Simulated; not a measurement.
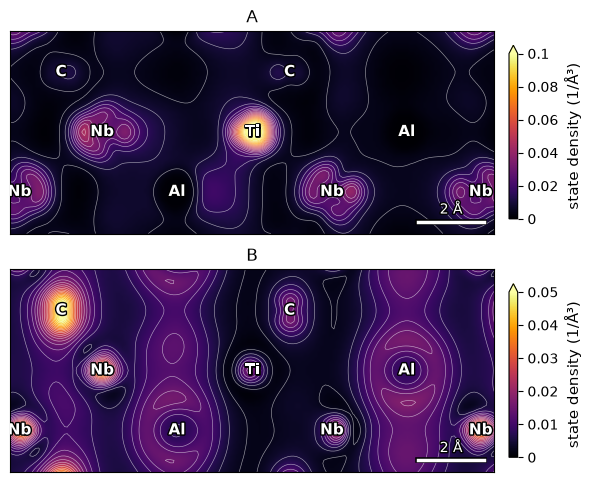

TiNb3Al2C2: densities of the states in two energy windows, on the (110) plane of the conventional cell.

Space group P3m1. The cell comes from a database of computed structures, not from a measurement.

Level of theory: DFT PBE, scalar-relativistic, plane waves, PAW.

In a PAW calculation such maps are meaningful between the atoms, not at the nuclei.

**The windows, about the Fermi level, are −8.1 to −5.4 eV and −1.2 to 0.0 eV. Which panel shows which?**

Panel A: −1.2 to 0.0 eV, the filled states just under the Fermi level, mainly Nb 4d (55 %), Ti 3d (20 %) and Al 3p (15 %).
Panel B: −8.1 to −5.4 eV, the lower third of the occupied valence band, mainly Nb 4d (25 %), Al 3s (25 %) and Al 3p (15 %).
The characters are Löwdin shares on a minimal set of atomic orbitals.

Cost: of two timed runs behind this (inputs of 8 atoms), the shorter took 21 s of wall time and the longer 81 s, on 2 threads of Intel Xeon Platinum 8259CL (Skylake/Cascade Lake). The hosts were shared, so the times are rough. The program was a development build.
